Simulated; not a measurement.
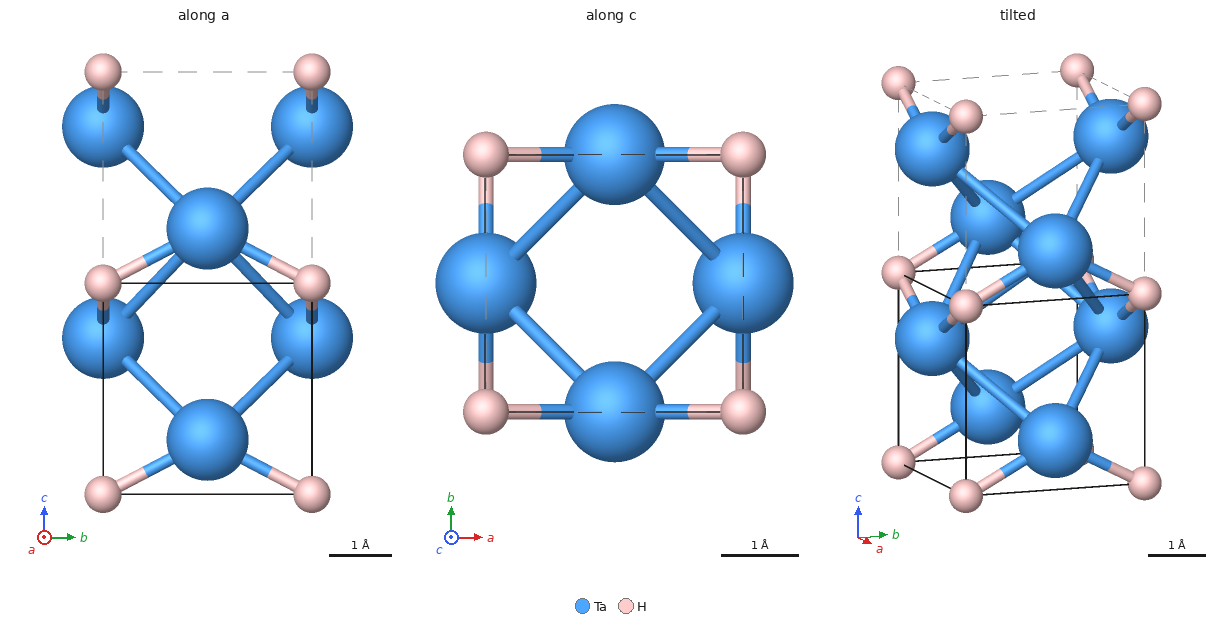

This ball-and-stick model is shown along the a axis, along the c axis and slightly off an axis. Solid lines give the conventional unit cell, repeated here 1×1×2 times. Cell: a = 3.372 Å, b = 3.372 Å, c = 3.410 Å, α = 90.00°, β = 90.00°, γ = 90.00°.

Describe the crystal.

The stoichiometry is Ta2H. It is primitive tetragonal, space group P-4m2 (No. 115). Content of the cell: 2 Ta, 1 H (Z = 1). About every Ta there are eight Ta and two H (about 2.9 to 3.0 Å to Ta, 1.9 Å to H). The coordination shell of H holds four Ta in a distorted tetrahedral arrangement at about 1.9 Å. Some metal-metal contacts may not be counted. The bonds build a three-dimensional framework.

Source of the structure: a structure listed in the Materials Project. Earlier steps of the study may have refined or changed the cell and positions. It was set up as input for a calculation with the program.

Cost: the PBEsol cell relaxation behind this (3 atoms in its input) lasted 6.7 s of wall time on one thread (processor not recorded). The command was `dft run input.yaml --threads 1 --pin off --max-ram 1331MiB --backend cpu --events-out ev --progress --plain --runs-dir out`. The program was a development build.
